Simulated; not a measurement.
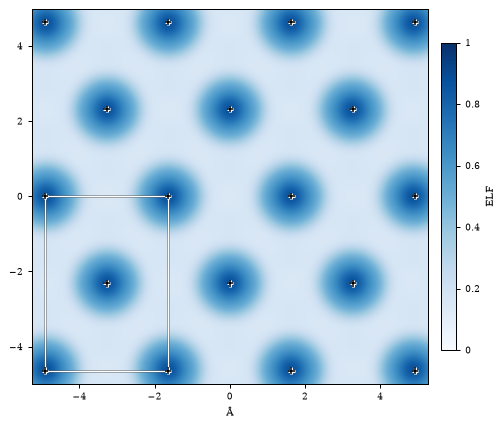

The electron localisation function on a plane through atoms (crosses mark nuclei in the plane).

Theory: DFT r2SCAN, scalar-relativistic, plane waves, PAW.

Candidates:
A. Ag, a = 3.28 Å, b = 3.28 Å, c = 3.28 Å, α = 90.00°, β = 90.00°, γ = 90.00°. Space group Im-3m; a cell that goes back to a database of computed crystals (as listed there, or changed since), not necessarily the ambient phase; computed without spin polarisation.
B. CaF₂, a = 3.92 Å, b = 3.92 Å, c = 5.38 Å, α = 90.00°, β = 90.00°, γ = 90.00°. Space group I4/mmm; a structure from a database of computed crystals, not necessarily the ambient phase; changed on purpose from its base cell (biaxial strain in the a-b plane, c and atoms relaxed: +2.0 %); computed pressure about −2 GPa in this cell.

### Which system is this?

Candidate A: Ag on the (110) plane of the conventional cell, which holds Ag. Ag–Ag (2.84 Å): the ELF is about 0.15 at the midpoint (no localised pair shows between them).

Run times: of two timed runs behind this, the shorter took 8.5 s of wall time and the longer 21 s, on one thread of Intel Xeon Platinum 8488C (Sapphire Rapids). Among them: r2SCAN cell relaxation, 21 s. The hosts were shared, and the program was a development build.
